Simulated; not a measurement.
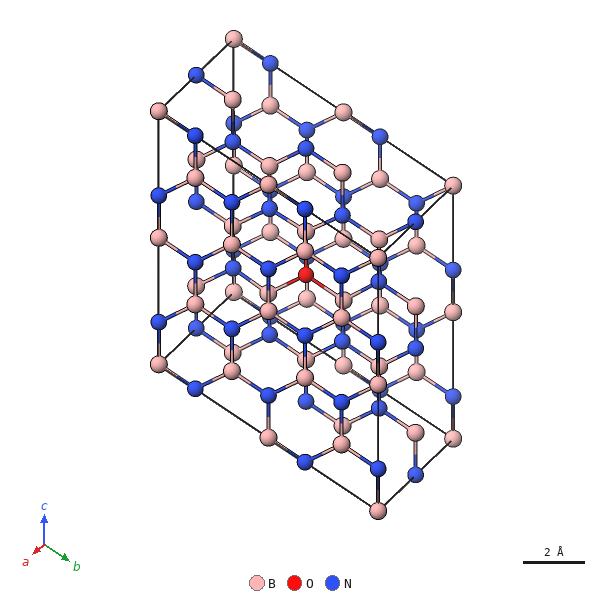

Ball-and-stick representation of a periodic structure, projected slightly off an axis. Atoms at the boundary of the supercell (the box) are drawn once for each face, edge or corner they touch. The host is BN, in a cell of 48 sites, and the cell carries a charge of +1.

What defect is present?

Answer. Oxygen on a nitrogen site (a substitutional impurity). It is bonded to three B in a trigonal planar arrangement at about 1.5 Å.

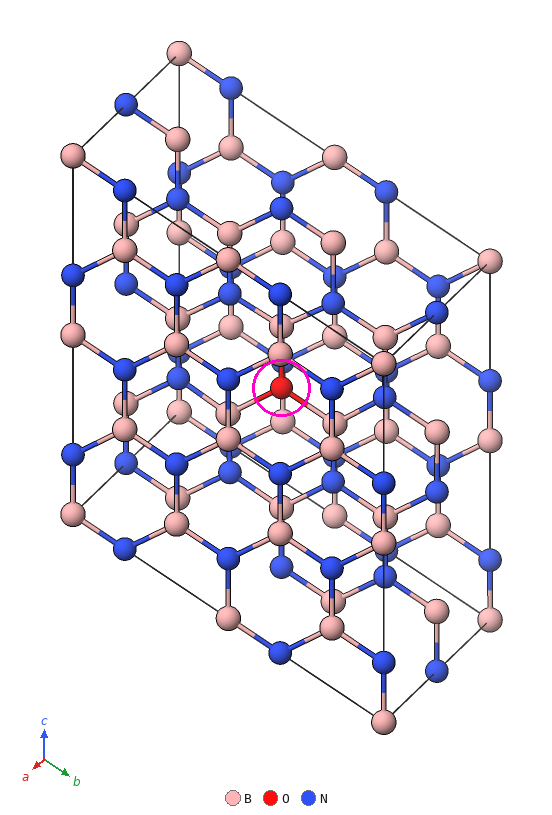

The same cell with a ring at the defect's site.

The atoms were relaxed in the host's cell with the program, DFT PBE, scalar-relativistic, plane waves, PAW.

The PBE relaxation behind this (48 atoms in its input) took 14 s of wall time on 4 threads of Intel Xeon 6975P-C (Granite Rapids), with a peak memory of 1.8 GiB. The machine was shared with other jobs. The program was a development build.
